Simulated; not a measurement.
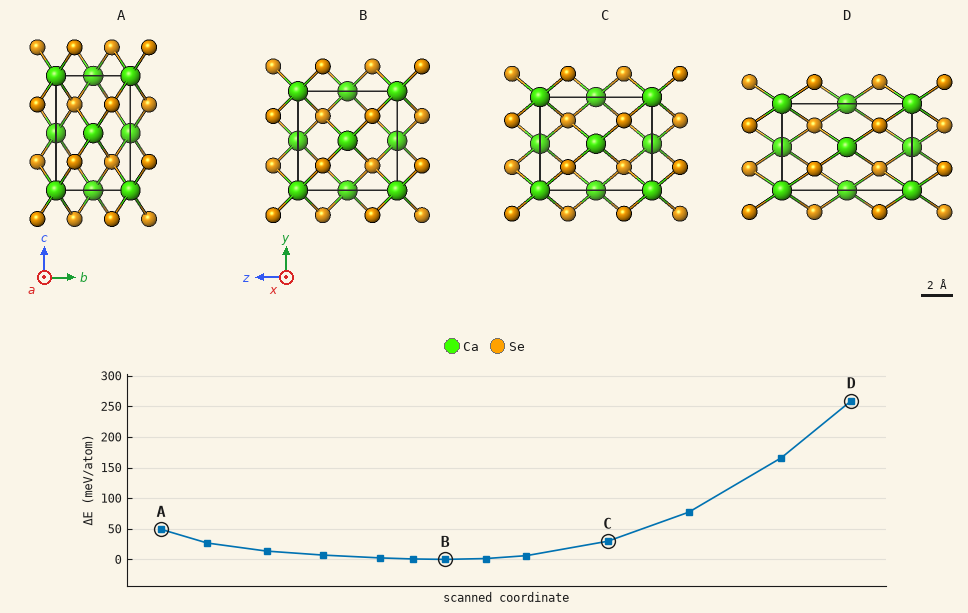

Frames of a one-coordinate scan of solid CaSe (F-43m). x, y and z are the Cartesian axes of the input. The picture is a ball-and-stick view of the conventional cell (4 times the calculation's cell), seen along the a axis. Lengths and directions refer to the drawn axes.

The calculation used an electronic-structure code, DFT PBEsol, scalar-relativistic, plane waves, PAW. Settings: plane-wave cutoff 420 eV; k-point mesh 8 × 8 × 8; occupations gaussian; smearing width 0.05 eV; no spin polarisation. Energies (free energies at the smearing named) are counted from the cell as listed in its source, which wasn't relaxed.

**What is being scanned?**

The ratio of the cell's length along z to its lengths across, counted as 1 for the reference, is changed at fixed volume (a tetragonal or Bain path), with the atoms kept at their fractional coordinates. In the frames the relative ratio is 0.65 (A), 1.00 (B), 1.20 (C), 1.50 (D). The lowest computed point lies at the relative ratio 1.00 (0.0 meV/atom). The end points stand at 49.1 meV/atom (0.65) and 259.1 meV/atom (1.50). The unrelaxed reference is under a pressure of −1.4 GPa. The distortion takes the space group from F-43m to I-4m2. At the relative ratio 1.50 the cell of the drawing goes a 6.600 → 5.766 Å, b 6.600 → 8.648 Å, c 6.600 → 5.766 Å.

Cost: 13 of the runs behind this (PBEsol single point; inputs of 2 atoms) took 3.2 to 8.8 s of wall time each (median 6.4 s), on one thread (processor not recorded). The program was a development build.
